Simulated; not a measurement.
WS2: single-point calculation

WS2 (P1, 3 atoms in the cell), computed with DFT PBEsol+D3(BJ), scalar-relativistic, plane waves, PAW, no spin polarisation.

The structure derives from an entry of the Crystallography Open Database. It belongs to a series of runs on one base structure; here: all W atoms moved +0.225 Å, as atom 1 along Cartesian [1 1 0]. Figures and captions count atoms from 1; the log counts them from 0 in places.

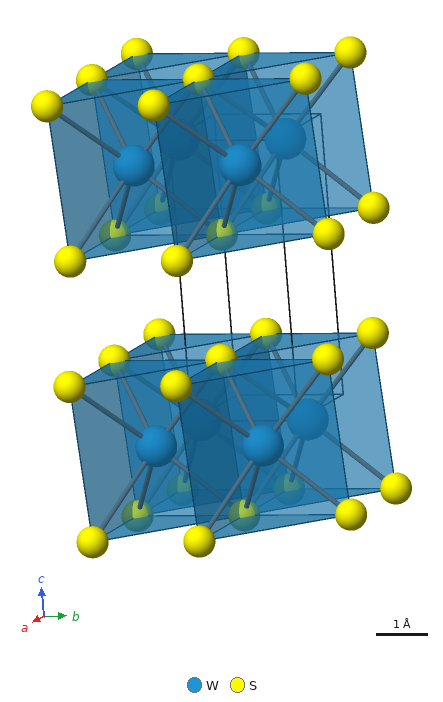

**Figure 1.** The structure as given in the input (polyhedral view of the cell of the calculation, set on other vectors, repeated 2 × 2 × 1, seen slightly off an axis; polyhedra are completed across the faces of the cell). An atom can appear more than once, as a periodic image.

**The input**
```yaml
crystal:
  lattice:
    - [1.5601972548, 0.900780305, 5.8413921014]
    - [-1.5601972548, 0.900780305, 5.8413921014]
    - [0.0, -1.8015606101, 5.8413921014]
  atoms:
    - { symbol: W, position: [1.0797847341, 0.9778110732, 0.9404861228] }
    - { symbol: S, position: [0.7554860797, 0.7554860797, 0.7554860797] }
    - { symbol: S, position: [0.5764532769, 0.5764532769, 0.5764532769] }
basis:
  ecutwfc: 420
kpoints:
  mp_grid: { grid: [12, 12, 12] }
hamiltonian:
  xc: pbesol
  dispersion: d3bj
scf:
  occupations: { method: gaussian, width: 0.05 }
output:
  forces: true
  stress: true
  eigenvalues: true
  write_density: true
  write_potential: true
  elf: true
  volumetric_format: npy
```

Run on 1 thread of AMD EPYC (Zen 3), 192 GiB of memory available, shared host.

Launched with:
```bash
dft run input.yaml --threads 1 --pin off --max-ram 2560MiB --backend cpu --events-out ev --progress --plain --runs-dir out
```

**The program's output**
```
basis.fft_grid_basis auto: the FFT boxes are laid along the combinations [[1, -1, 0], [0, 1, 0], [0, -1, 1]] of the cell's own vectors, 3.120, 6.113 and 3.120 Å long. The dense box has 24×45×24 points. Along the cell's own vectors, as sized, it would have 45×45×45, 3.52 times as many. basis.fft_grid_basis: typed keeps the cell's own vectors: state it where this run's energies or levels are differenced outside the engine with another run's, or held beside a run that keeps those vectors. Those combinations have planes normal to reciprocal vector 3, as the cell's own vectors have. Each planar average written beside output.write_density, output.write_potential has a row for each plane of the box: 24. The volumetric files lie along those combinations, not along the cell's own vectors: a cube or XSF file states them, and fields.json those of NumPy files.
Engine: dft, x86_64-unknown-linux-gnu
Pseudopotentials: kind: paw
Pseudopotential: W, paw, valence charge 14, recommended cutoff 420 eV (normal), W.paw
Pseudopotential: S, paw, valence charge 6, recommended cutoff 420 eV (normal), S.paw
Functional definition: PBEsol
  exchange = pbesol_x
  correlation = pbesol_c
Crystal: 3 atoms, lattice volume = 49.257 Å³
Basis set: ecut = 420 eV, 973 PW (Γ), FFT grids on a1−a2, a2, −a2+a3, exchange–correlation on 48×90×48 points (8 copies of the dense FFT grid, shifted against one another)
Bands: 17, of which v1, the nominal top of the filled ones, is band 13 counted from 1 (12 counted from 0)
Symmetry: 1 space group operations
Space group: P1 (ITA 1), of the structure as read, at distance tolerance 3.7e-5 Å
k-points: 868 of 1728 (time reversal used)
Non-local potential: W, projectors of the file, l = 0: 3, l = 1: 2, l = 2: 2, l = 3: 1
Non-local potential: S, projectors of the file, l = 0: 2, l = 1: 2, l = 2: 2
PAW form: soft (Blöchl's): semilocal exchange-correlation on the pseudo side does not see the compensation charge
PAW frozen core: W, regenerated for the run's functional, and the local potential with it (the file was generated under x = pbe(κ = 0.804, μ = 0.2195149727645171), c = pbe(β = 0.06672455060314922))
PAW frozen core: S, regenerated for the run's functional, and the local potential with it (the file was generated under x = pbe(κ = 0.804, μ = 0.2195149727645171), c = pbe(β = 0.06672455060314922))
PAW one-centre angular grid: W, 590 points (default); XC on 64 Gauss nodes
PAW one-centre angular grid: S, 110 points (default); XC on 64 Gauss nodes
Initial density: superposition of atomic densities (neutral atoms: chi_scale 0, normalization atom), corrected by the library's trained network
Initial wavefunctions: pseudopotential atomic-orbital guess
Functional: x = pbesol(κ = 0.804, μ = 0.12345679012345678), c = pbesol(β = 0.046)
SCF iter   1: F=—  HF=-12029.704840 eV  |F-HF|=—  |Δ(HF+E_count)|=         —  Δρ=8.24e-3  dr2=4.19e-2  ethr=1.77e-3  ⟨swp⟩=6.0  Hψ=84651  notcnv=0
preconditioner: auto → none  [insulator: Δε(μ)=0.653 eV  Ē_g=8.939 eV  σ=0.050 eV  W_gap=1.00  n_scr=16 (ndim 8)  ℏωp=22.4 eV  f_vac=0.003  D(μ)=0.00/eV (n_scr^D=0)  ε∞_Penn≈7.3]
SCF iter   2: F=—  HF=-12029.699953 eV  |F-HF|=—  |Δ(HF+E_count)|=   4.89e-3  Δρ=3.83e-3  dr2=8.95e-3  ethr=1.61e-4  ⟨swp⟩=1.6  Hψ=22537  notcnv=0
SCF iter   3: F=—  HF=-12029.699946 eV  |F-HF|=—  |Δ(HF+E_count)|=   7.45e-6  Δρ=6.79e-4  dr2=6.49e-4  ethr=3.44e-5  ⟨swp⟩=2.2  Hψ=18873  notcnv=0
SCF iter   4: F=—  HF=-12029.699794 eV  |F-HF|=—  |Δ(HF+E_count)|=   1.52e-4  Δρ=2.78e-4  dr2=1.86e-5  ethr=2.50e-6  ⟨swp⟩=2.0  Hψ=20840  notcnv=0
SCF iter   5: F=—  HF=-12029.699805 eV  |F-HF|=—  |Δ(HF+E_count)|=   1.11e-5  Δρ=5.06e-5  dr2=6.26e-7  ethr=7.14e-8  ⟨swp⟩=2.6  Hψ=22297  notcnv=0
SCF iter   6: F=-12029.699805 eV  HF=-12029.699805 eV  |F-HF|=5.71e-9  |Δ(HF+E_count)|=   2.33e-7  Δρ=9.28e-6  dr2=3.26e-8  ethr=3.85e-10  ⟨swp⟩=11.3  Hψ=117251  notcnv=0
SCF 1 converged in 6 iterations: F = -12029.699805 eV  dr2 = 3.26e-8
  greatest PAW one-centre occupation: 1.000 electrons in one spin orbital (limit 2), on the W atom at site 0 (counted from 0), in its partial waves of l = 0
```

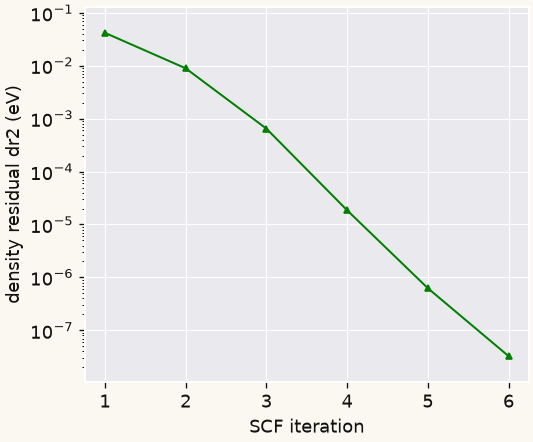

**Figure 2.** Convergence of the self-consistent field: density residual dr2 against the SCF iteration. The residual falls at every step.

```
SCF converged after 6 iterations
Free energy (F): -12029.699805 eV
Harris-Foulkes:  -12029.699805 eV  (|F-HF|=5.71e-9)
Internal energy: -12029.699805 eV  (E = F + TS)
E sigma→0 (E₀):  -12029.699805 eV
Fermi energy:    13.380847 eV
--- Per-component energies (eV) ---
  E_band       = -155.325903
  E_kinetic    = 670.645959
  E_local      = -1544.419034  (includes V_loc(G=0)·N_el)
  E_nonlocal   = 60.965229
  E_hartree    = 606.003488
  E_xc         = -460.089716
  E_vxc        = -416.811341  (∫ρ·V_xc dr)
  E_paw        = -9604.823084  (= ΣΔE_a)
  E_vpaw       = -137.708194  (= ΣTr[D̂ρ^β])
  E_aug_tail   = -0.000058  (compensation charges beyond the density's cutoff)
  E_ewald      = -1757.074002
  E_disp       = -1.254277  (pairwise vdW)
  E_core_change = 0.345691  (= ΣΔE_core)
  E_smearing   = -0.000000  (= −TS)
  E_closure    = 0.000000  (closes the sum)
  Σ components = -12029.699805   (vs F -12029.699805, Δ=0.00e0)
--- Forces (eV/Å), atoms counted from 1 ---
  atom   1  W     -3.77354874    -3.44434870     0.00166135
  atom   2  S      1.90026476     1.72653678     0.74707411
  atom   3  S      1.87330141     1.71782649    -0.74874235
  max |Σ_I F_I| component: 1.74e-5 eV/Å
--- Stress (GPa, compression-positive) ---
        7.112891       4.206744      -0.121827
        4.206744      -1.754594      -0.067913
       -0.121827      -0.067913       7.338125
  P = ⅓ Tr σ = 4.2321 GPa (42.321 kbar)
--- Band table (eV; the first three rows and the last of 868) ---
  k-point 0: bands = ["-61.4549", "-25.8595", "-25.6079", "-25.5388", "-2.9807", "-0.6469", "4.8332", "9.2847", "9.7335", "9.7645", "11.4861", "11.7971", "12.0109", "13.9885", "14.7732", "16.0003", "16.3257"]
  k-point 1: bands = ["-61.4534", "-25.8545", "-25.6182", "-25.5629", "-2.8593", "-0.6080", "4.9823", "9.0204", "9.5958", "9.8173", "11.1615", "11.5246", "12.0769", "14.2256", "14.7333", "15.6491", "16.4563"]
  k-point 2: bands = ["-61.4493", "-25.8409", "-25.6648", "-25.6098", "-2.5122", "-0.4949", "5.3829", "8.3544", "9.1493", "10.0585", "10.2410", "11.4855", "11.8368", "14.4852", "14.7466", "15.1496", "16.7344"]
  k-point 867: bands = ["-61.4549", "-25.8596", "-25.6079", "-25.5388", "-2.5344", "-1.4701", "6.4232", "8.5445", "9.2536", "9.7707", "9.9953", "11.9562", "13.0516", "14.1310", "14.6426", "15.6828", "16.5673"]
```

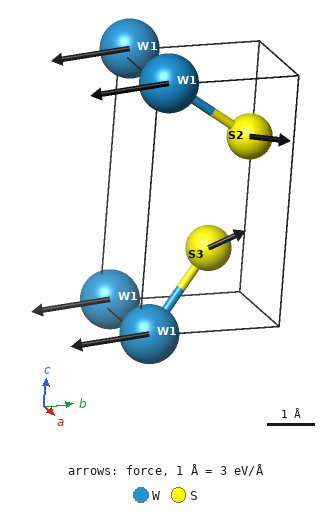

**Figure 3.** Forces on the atoms as black arrows (ball-and-stick view of the cell of the calculation, set on other vectors, seen slightly off an axis; atoms are numbered from 1 in the order of the input). The largest act on W1 (5.11 eV/Å); S2 (2.67 eV/Å); S3 (2.65 eV/Å). The geometry is not a stationary point of this energy.

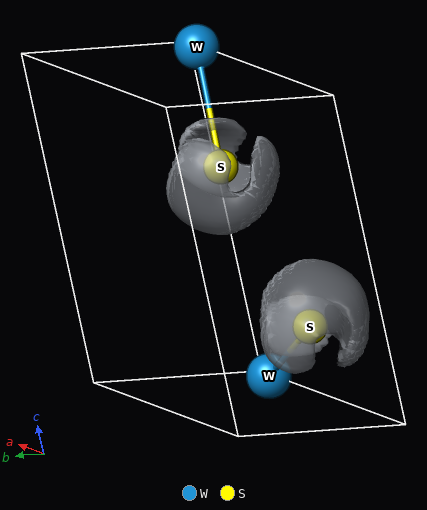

**Figure 4.** Isosurface of the ELF at 0.8 (grey), seen at an oblique angle. Core shells and regions of very low density are left out. Sticks mark near contacts. The outline is the cell set on symmetry axes. Along the contacts the grid gives the following. W–S (2.23 Å): the ELF is about 0.50 at the midpoint. W–S (2.44 Å): the ELF is about 0.45 at the midpoint. The plotted fields are those of the smooth pseudo-waves, so they aren't physical inside the PAW spheres.

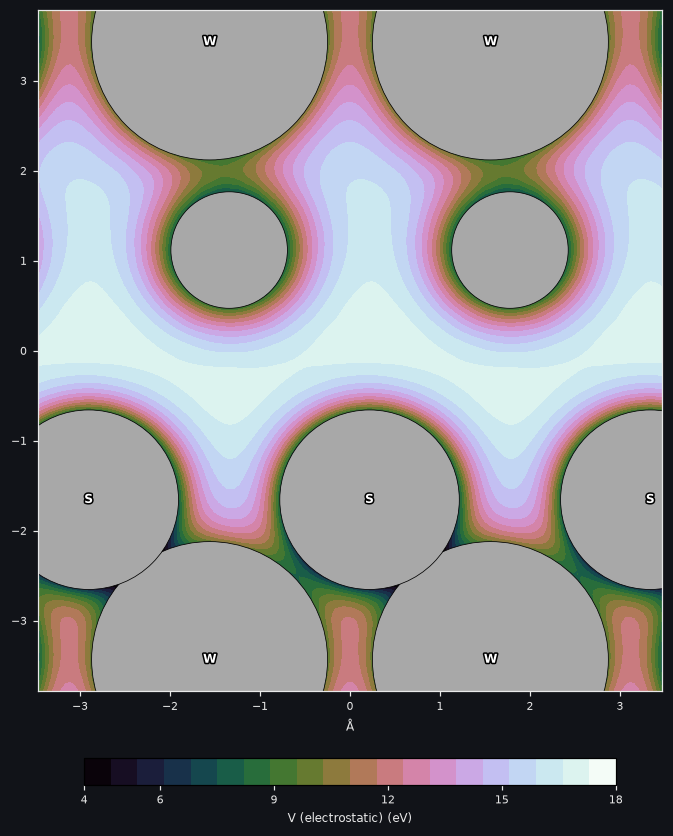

**Figure 5.** Electrostatic potential energy of an electron on the (011̄) plane of the conventional cell. Grey discs, where drawn, cover atomic cores. Outside the cores the potential energy rises away from the atoms and is highest about 1.9 Å from the nearest atoms; outside the discs it spans about 13 eV, and its zero is arbitrary.

**Key numbers**

```tsv
quantity	value
outcome	converged
space group (tolerance 0.01 Å)	P1 (1)
electrons treated	26
free energy	−12029.6998 eV
Fermi energy	13.381 eV
gap on the k-point mesh	0.66 eV
pressure	4.23 GPa
largest force (length of the vector)	5.109 eV/Å
wall time	1.7 min
peak memory	0.98 GiB
```

Spin–orbit coupling is left out, which matters for W.
